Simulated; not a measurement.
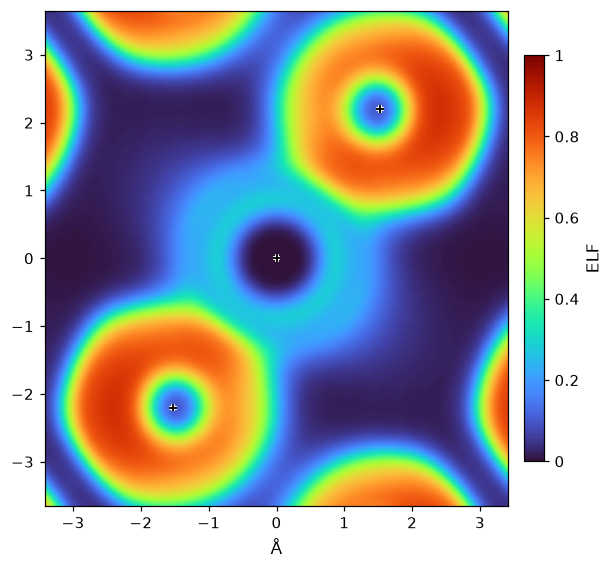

The ELF on a plane through atoms (crosses mark nuclei in the plane).

Theory: DFT PBE+D3(BJ), scalar-relativistic, plane waves, PAW.

Candidates:
A. Al2ZnS4, a = 3.64 Å, b = 3.64 Å, c = 36.13 Å, α = 90.00°, β = 90.00°, γ = 120.00°. Space group R-3m; a structure from a database of computed crystals, not necessarily the ambient phase.
B. VSe2, a = 3.26 Å, b = 3.26 Å, c = 5.75 Å, α = 90.00°, β = 90.00°, γ = 120.00°. Space group P-3m1; changed on purpose from its base cell (volume × 0.94, shape and atoms relaxed); computed pressure about 3 GPa in this cell; spin-polarised.
C. SnSe2, a = 3.81 Å, b = 3.81 Å, c = 6.14 Å, α = 90.00°, β = 90.00°, γ = 120.00°. Space group P-3m1; not relaxed (largest force 0.8 eV/Å); computed pressure about 3 GPa in this cell.

**Which system is this?**

Candidate C: SnSe2 on the (110) plane of the conventional cell, which holds Sn and Se. Sn–Se (2.68 Å): the ELF is about 0.60 at the midpoint.

Wall time of the runs: PBE+D3(BJ) single point (2 runs, 3 to 7 atoms), 16 to 33 s each on 1 to 2 threads; PBE+D3(BJ) fixed-volume relaxation (3 atoms), 61 s on one thread. They ran on Arm Neoverse V1. This isn't a like-for-like benchmark. The hosts were shared with other jobs. The program was a development build.
